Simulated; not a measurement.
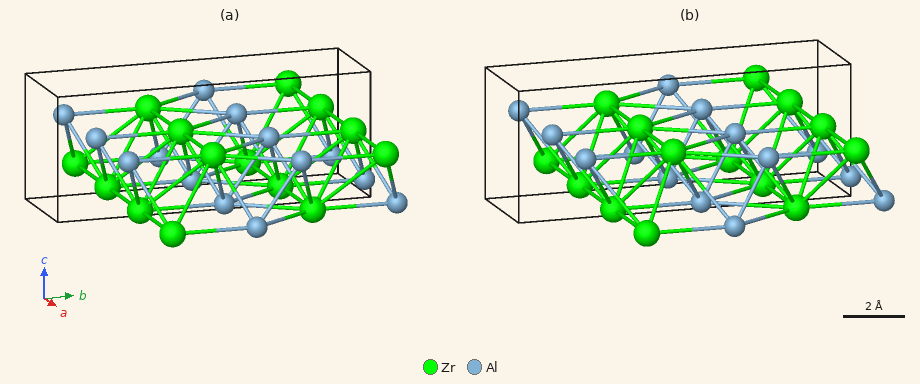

Left: a symmetric starting cell of ZrAl. Right: the same structure after one change, at the same scale. A ball-and-stick model of the conventional cell (2 times the calculation's cell), repeated 3 × 1 × 1 with one cell outlined, seen slightly off an axis. Lengths and directions refer to the drawn axes.

Computed with an electronic-structure code, DFT PBE, scalar-relativistic, plane waves, PAW. (plane-wave cutoff 420 eV; k-point mesh 14 × 14 × 10; occupations gaussian; smearing width 0.1 eV; no spin polarisation)

> What was changed?

The cell is strained by +6.2 % along b, +5.1 % along c, +2.7 % along a (volume +14.7 %) and atoms are displaced by up to 0.29 Å (root mean square over those that move 0.27 Å) relative to the cell. No relaxation follows. The starting cell wasn't computed here and needn't be at equilibrium, so pressure and forces aren't due to the change alone.

> And its effect?

Among the bonded contacts that change: Al–Zr 2.884 → 3.229 Å, Al–Zr 3.028 → 3.234 Å, Zr–Zr 3.362 → 3.212 Å, Al–Zr 2.935 → 3.059 Å. The space group stays Cmcm (No. 63). The pressure is −8.7 GPa (not all of it need come from the change, since the unchanged cell can be under pressure at this level too). The principal stresses (compression positive) are −7.0 GPa along b, −7.8 GPa along c, −11.5 GPa along a. The largest forces, 1.4 eV/Å, act on 2 Zr atoms of the calculation's cell. The forces point straight back along the displacements (cosine −1.00).

Time and hardware: the PBE single point behind this (4 atoms in its input) took 95 s of wall time on one thread (processor not recorded). Command: `dft run input.yaml --threads 1 --pin off --max-ram 1331MiB --backend cpu --events-out ev --progress --plain --runs-dir out`. The program was a development build.
